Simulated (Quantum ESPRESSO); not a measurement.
## SiO2: single-point calculation (part 2 of 2)

The same run, continued: SiO2 (12 atoms in the cell); Kohn-Sham DFT of a periodic cell, PBE, SG15 PBE 1.2, no spin polarisation (Quantum ESPRESSO 7.5); cutoff 1197.3 eV, 4×4×4 k-mesh, fermi-dirac of 0.05 eV. The structure derives from an entry of the Crystallography Open Database. The volume is scaled by 0.94.

Geometry of the input (Å; fractional positions):
```
-5.0042  3.8977  2.4277
5.0042  -3.8977  2.4277
5.0042  3.8977  -2.4277
Si 0.1434  0.8982  0.0416
Si 0.8566  0.1018  0.9584
Si 0.1434  0.6018  0.7452
Si 0.8566  0.3982  0.2548
O  0.9057  0.9057  0.0000
O  0.9057  0.4057  0.5000
O  0.0339  0.7084  0.8255
O  0.8830  0.2084  0.1745
O  0.1246  0.7359  0.2301
O  0.5058  0.8946  0.7699
O  0.1246  0.3946  0.8887
O  0.5058  0.2359  0.1113
```

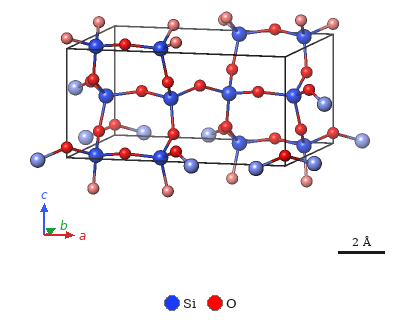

**Figure 1.** The structure as given in the input (ball-and-stick view of the cell 2 times as large as that of the calculation, set on its symmetry axes, seen slightly off an axis; neighbours outside the cell are drawn fainter).

### Output, continued
```
   -19.3045 -18.2530 -17.6905 -17.6848 -17.0829 -17.0284 -17.0102 -16.9569
    -7.8375  -7.6210  -7.1561  -5.3241  -5.2810  -4.9597  -4.9519  -4.3934
    -3.3119  -2.6424  -2.3319  -2.1280  -1.7370  -1.6112  -1.5624  -1.3745
    -1.2041  -0.9689  -0.9093  -0.7676  -0.5426  -0.3804  -0.1037   0.0454
     6.4051   9.8798  10.0071  10.2499  10.3094  10.5158  10.5776  10.7562
    10.8944  11.8751  11.9760

          k = 0.1697 0.2178 0.0000 ( 17815 PWs)   bands (ev):

   -19.2345 -18.4380 -17.8207 -17.4429 -17.0579 -17.0401 -16.9984 -16.9629
    -8.1816  -7.6206  -6.7267  -5.3894  -5.1984  -4.9819  -4.8845  -4.5015
    -3.2618  -2.6675  -2.3216  -2.1158  -1.8359  -1.7136  -1.5875  -1.3946
    -1.2459  -1.0587  -0.9619  -0.6319  -0.5478  -0.3041  -0.0748   0.1108
     6.7887   8.9985   9.9963  10.1676  10.2002  10.6639  10.7798  11.1123
    11.2583  11.2912  11.8661

          k =-0.3393-0.4356 0.0000 ( 17834 PWs)   bands (ev):

   -19.1327 -18.6313 -17.8413 -17.3442 -17.0485 -17.0020 -16.9995 -16.9798
    -8.3966  -7.6126  -6.4133  -5.4752  -5.0996  -4.9871  -4.7382  -4.7185
    -3.1886  -2.7085  -2.2228  -2.1508  -2.0775  -1.7993  -1.4746  -1.4535
    -1.2521  -1.1663  -0.9687  -0.6680  -0.3719  -0.3635   0.0195   0.1505
     7.6563   7.8768   9.9965  10.1967  10.3575  10.5248  10.8319  10.9028
    11.2853  11.5988  11.8419

          k = 0.1697-0.0000 0.3497 ( 17809 PWs)   bands (ev):

   -19.1261 -18.1456 -18.0816 -17.6406 -17.0631 -17.0461 -17.0128 -16.9812
    -7.8954  -7.3364  -7.0554  -5.4544  -5.1141  -4.9437  -4.7960  -4.3823
    -3.2549  -2.8669  -2.5608  -2.1088  -1.8790  -1.6797  -1.5523  -1.4379
    -1.3029  -1.0286  -0.9262  -0.7144  -0.5616  -0.4454  -0.0739   0.1680
     7.1522   9.7999   9.8395  10.1317  10.2380  10.5127  10.5736  10.7458
    11.0355  11.5566  11.9390

          k = 0.3393 0.2178 0.3497 ( 17823 PWs)   bands (ev):

   -19.0122 -18.4547 -18.0692 -17.4617 -17.0559 -17.0354 -17.0089 -16.9824
    -8.2364  -7.3343  -6.5566  -5.5770  -5.0977  -4.8977  -4.6825  -4.5515
    -3.1844  -2.9767  -2.4516  -2.1253  -1.9811  -1.9225  -1.4745  -1.4432
    -1.2583  -1.0631  -0.9043  -0.7322  -0.6013  -0.4721   0.1032   0.1834
     7.7097   8.9113   9.8762  10.0964  10.1654  10.5218  10.5493  10.8021
    11.4246  11.5590  11.8067

          k =-0.1697-0.4356 0.3497 ( 17813 PWs)   bands (ev):

   -18.9989 -18.5008 -18.0271 -17.4672 -17.0643 -17.0279 -17.0090 -16.9846
    -8.2389  -7.3891  -6.4362  -5.6361  -5.0503  -4.8677  -4.8089  -4.5053
    -3.2215  -2.9290  -2.3537  -2.3121  -2.1022  -1.7719  -1.4935  -1.3876
    -1.2221  -1.0988  -0.9401  -0.6831  -0.5493  -0.4571  -0.0346   0.2538
     7.8991   8.6626   9.7539   9.9635  10.2205  10.4881  10.5996  10.9941
    11.2404  11.5975  11.8560

          k = 0.0000-0.2178 0.3497 ( 17818 PWs)   bands (ev):

   -19.1192 -18.2579 -17.9439 -17.6700 -17.0739 -17.0271 -17.0233 -16.9816
    -7.8759  -7.4927  -6.8818  -5.4796  -5.0822  -4.9196  -4.8699  -4.3753
    -3.2790  -2.8265  -2.5328  -2.1935  -2.0056  -1.6008  -1.5181  -1.4243
    -1.2103  -1.0844  -0.9588  -0.6440  -0.5543  -0.3492  -0.2491   0.2073
     7.2234   9.5951   9.7765   9.9444  10.3768  10.4133  10.6616  10.7500
    11.2700  11.4722  11.9134

          k =-0.3393 0.0000-0.6994 ( 17830 PWs)   bands (ev):

   -18.6536 -18.6536 -17.8788 -17.8788 -17.0478 -17.0478 -17.0102 -17.0102
    -7.6872  -7.6872  -6.1177  -6.1177  -4.8241  -4.8241  -4.5595  -4.5595
    -3.1470  -3.1470  -2.5104  -2.5104  -1.8978  -1.8978  -1.5293  -1.5293
    -1.1792  -1.1792  -0.8270  -0.8270  -0.5677  -0.5677   0.1806   0.1806
     8.7841   8.7841   9.8587   9.8587  10.3405  10.3405  10.5290  10.5291
    11.2487  11.2488  11.9850

          k =-0.1697 0.2178-0.6994 ( 17819 PWs)   bands (ev):

   -18.7505 -18.4988 -18.0797 -17.7378 -17.0632 -17.0292 -17.0160 -17.0041
    -7.9794  -7.3104  -6.3818  -5.8934  -4.8945  -4.7724  -4.6865  -4.4478
    -3.2277  -3.0737  -2.5383  -2.5061  -2.0548  -1.7161  -1.6451  -1.4698
    -1.2082  -1.1306  -0.8475  -0.7393  -0.6076  -0.5090   0.0211   0.2898
     8.6644   9.1943   9.6445   9.7894   9.9707  10.3684  10.5031  10.7431
    11.0753  11.2934  11.9280

          k =-0.6786-0.4356-0.6994 ( 17846 PWs)   bands (ev):

   -18.7818 -18.3495 -18.2458 -17.6928 -17.0705 -17.0228 -17.0152 -16.9997
    -8.0956  -7.0195  -6.6287  -5.7614  -4.9495  -4.8349  -4.6444  -4.4236
    -3.2594  -3.0483  -2.5689  -2.5028  -2.1156  -1.6985  -1.6572  -1.3780
    -1.2039  -1.1449  -0.9211  -0.6321  -0.6031  -0.4497  -0.1448   0.3606
     8.7786   9.2403   9.6527   9.6594   9.8283  10.4153  10.5743  10.6275
    10.8107  11.3292  11.9339

          k = 0.3393 0.4356 0.6994 ( 17808 PWs)   bands (ev):

   -18.6499 -18.6499 -17.8889 -17.8889 -17.0422 -17.0422 -17.0085 -17.0085
    -7.7187  -7.7187  -6.0472  -6.0472  -4.8050  -4.8050  -4.6132  -4.6132
    -3.1544  -3.1544  -2.5070  -2.5070  -1.8956  -1.8956  -1.6494  -1.6494
    -1.0442  -1.0442  -0.8362  -0.8362  -0.5701  -0.5701   0.1763   0.1763
     9.1190   9.1190   9.4820   9.4820  10.2044  10.2044  10.4886  10.4886
    11.1645  11.1647  11.9165

          k = 0.0000 0.0000 0.6994 ( 17796 PWs)   bands (ev):

   -18.7871 -18.3410 -18.2543 -17.6719 -17.0740 -17.0287 -17.0154 -17.0075
    -8.0603  -6.9623  -6.6933  -5.8920  -4.9082  -4.7708  -4.7158  -4.3590
    -3.2620  -3.0338  -2.5391  -2.5309  -2.1137  -1.5785  -1.5770  -1.3563
    -1.3351  -1.2966  -0.7820  -0.7602  -0.5819  -0.4999  -0.0071   0.2869
     8.4447   9.2955   9.6919   9.7733   9.9319  10.3234  10.7476  11.0841
    11.2261  11.2672  11.9293

          k =-0.6786-0.2178-0.3497 ( 17822 PWs)   bands (ev):

   -18.8483 -18.5919 -18.2718 -17.2593 -17.0833 -17.0184 -16.9945 -16.9941
    -8.5730  -6.9240  -6.2058  -6.0171  -5.1125  -4.8222  -4.7823  -4.4343
    -3.2074  -3.0309  -2.4248  -2.2216  -2.1181  -1.7505  -1.5002  -1.3544
    -1.2852  -1.1215  -1.0551  -0.6852  -0.5382  -0.4909   0.0645   0.3235
     8.5245   8.7727   9.0514   9.7549  10.2896  10.3318  10.4449  11.2780
    11.3444  11.7011  12.0405

          k =-0.5090 0.0000-0.3497 ( 17812 PWs)   bands (ev):

   -18.8844 -18.4769 -18.3544 -17.2622 -17.0758 -17.0120 -17.0096 -16.9865
    -8.5691  -6.6742  -6.6626  -5.8154  -5.1393  -4.8921  -4.6421  -4.4791
    -3.1237  -3.1173  -2.4527  -2.1674  -1.9320  -1.9253  -1.4991  -1.3777
    -1.2902  -1.1569  -0.9870  -0.6739  -0.6584  -0.4754   0.1877   0.2533
     8.0790   9.2779   9.5035   9.5041  10.1096  10.3783  10.5717  10.9998
    11.6203  11.6340  11.9834

          k = 0.0000 0.4356 0.0000 ( 17822 PWs)   bands (ev):

   -19.1431 -18.5935 -17.9144 -17.2618 -17.0614 -17.0407 -16.9902 -16.9731
    -8.4734  -7.4987  -6.3474  -5.5773  -5.1256  -5.0559  -4.8403  -4.5189
    -3.2510  -2.7104  -2.2516  -2.1537  -2.0201  -1.7065  -1.4700  -1.3837
    -1.3709  -1.1753  -0.9780  -0.6270  -0.3830  -0.3122  -0.0997   0.1962
     7.3060   8.7890   9.1230   9.9936  10.1479  10.5712  11.1703  11.2513
    11.4682  11.5851  11.8940

          k =-0.5090-0.2178 0.0000 ( 17851 PWs)   bands (ev):

   -19.0519 -18.6696 -18.0686 -17.1418 -17.0593 -17.0008 -16.9906 -16.9768
    -8.7196  -7.2400  -6.2898  -5.5694  -5.2459  -5.0189  -4.7771  -4.5160
    -3.1625  -2.7998  -2.2726  -2.2154  -2.0091  -1.7395  -1.6277  -1.4392
    -1.2683  -1.1447  -0.9514  -0.7062  -0.5274  -0.2787   0.1169   0.2330
     7.7876   8.3027   9.3788   9.9657  10.1589  10.2919  11.0708  11.2958
    11.4970  11.7093  11.9712

          k =-0.3393 0.0000 0.0000 ( 17808 PWs)   bands (ev):

   -19.1789 -18.4443 -18.0772 -17.2364 -17.0540 -17.0401 -16.9840 -16.9618
    -8.5462  -7.1494  -6.7846  -5.3424  -5.2223  -5.1414  -4.6719  -4.5684
    -3.1942  -2.7515  -2.3249  -2.0446  -2.0360  -1.7293  -1.5150  -1.4986
    -1.2935  -1.0147  -0.9062  -0.7183  -0.6577  -0.2817   0.1048   0.1545
     6.9853   9.2760   9.6579  10.0757  10.1523  10.3915  10.9284  11.0438
    11.2592  11.6281  11.8101

          k =-0.6786-0.8712-1.3988 ( 17796 PWs)   bands (ev):

   -18.8933 -18.7887 -18.2249 -17.0717 -17.0201 -16.9964 -16.9738 -16.9702
    -8.9305  -6.9897  -6.0012  -5.8258  -5.3675  -5.0036  -4.8122  -4.3781
    -3.1003  -2.9233  -2.3287  -2.2353  -1.8981  -1.8254  -1.7088  -1.4759
    -1.2199  -1.1319  -0.9388  -0.6978  -0.6816  -0.2360   0.2362   0.2736
     8.2807   8.5087   8.9826   9.4162  10.0113  10.3713  11.3525  11.4929
    11.6157  11.8027  11.8517

     the Fermi energy is     4.4542 ev

!    total energy              =    -288.33346589 Ry
     estimated scf accuracy    <          1.7E-09 Ry
     smearing contrib. (-TS)   =       0.00000000 Ry
     internal energy E=F+TS    =    -288.33346589 Ry

     The total energy is F=E-TS. E is the sum of the following terms:
     one-electron contribution =    -265.14382183 Ry
     hartree contribution      =     161.31061556 Ry
     xc contribution           =     -68.03065072 Ry
     ewald contribution        =    -116.46960890 Ry

     convergence has been achieved in  11 iterations

     Forces acting on atoms (cartesian axes, Ry/au):

     atom    1 type  1   force =     0.01104106   -0.00808932    0.00180093
     atom    2 type  1   force =    -0.01104106    0.00808932    0.00180093
     atom    3 type  1   force =    -0.01104106   -0.00808932    0.00180093
     atom    4 type  1   force =     0.01104106    0.00808932    0.00180093
     atom    5 type  2   force =     0.00000000    0.00000000   -0.02462787
     atom    6 type  2   force =     0.00000000    0.00000000   -0.02462787
     atom    7 type  2   force =    -0.00000000   -0.04670062   -0.01938082
     atom    8 type  2   force =    -0.00000000    0.04670062   -0.01938082
     atom    9 type  2   force =     0.01941739    0.03464172    0.02020342
     atom   10 type  2   force =    -0.01941739   -0.03464172    0.02020342
     atom   11 type  2   force =    -0.01941739    0.03464172    0.02020342
     atom   12 type  2   force =     0.01941739   -0.03464172    0.02020342

     Total force =     0.122595     Total SCF correction =     0.000045

     Computing stress (Cartesian axis) and pressure

          total   stress  (Ry/bohr**3)                   (kbar)     P=      142.08
   0.00098346   0.00000000   0.00000000          144.67        0.00        0.00
   0.00000000   0.00097950   0.00000000            0.00      144.09        0.00
   0.00000000  -0.00000000   0.00093460            0.00       -0.00      137.48

=------------------------------------------------------------------------------=
   JOB DONE.
=------------------------------------------------------------------------------=
```

### Results in brief

```tsv
quantity	value
outcome	converged
space group (tolerance 0.01 Å)	Ima2 (46)
electrons treated	64
free energy	−3922.9767 eV
Fermi energy	4.454 eV
gap on the k-point mesh	6.04 eV
pressure	14.21 GPa
largest force (length of the vector)	1.300 eV/Å
hardware	2 threads of Arm Neoverse V2, 24 GiB of memory available, shared host
wall time	2.9 min (CPU time 5.8 min)
peak memory	0.68 GiB
```

### Remarks

The cell is under a pressure of 14.2 GPa at this level, so it is not at its volume of zero pressure.
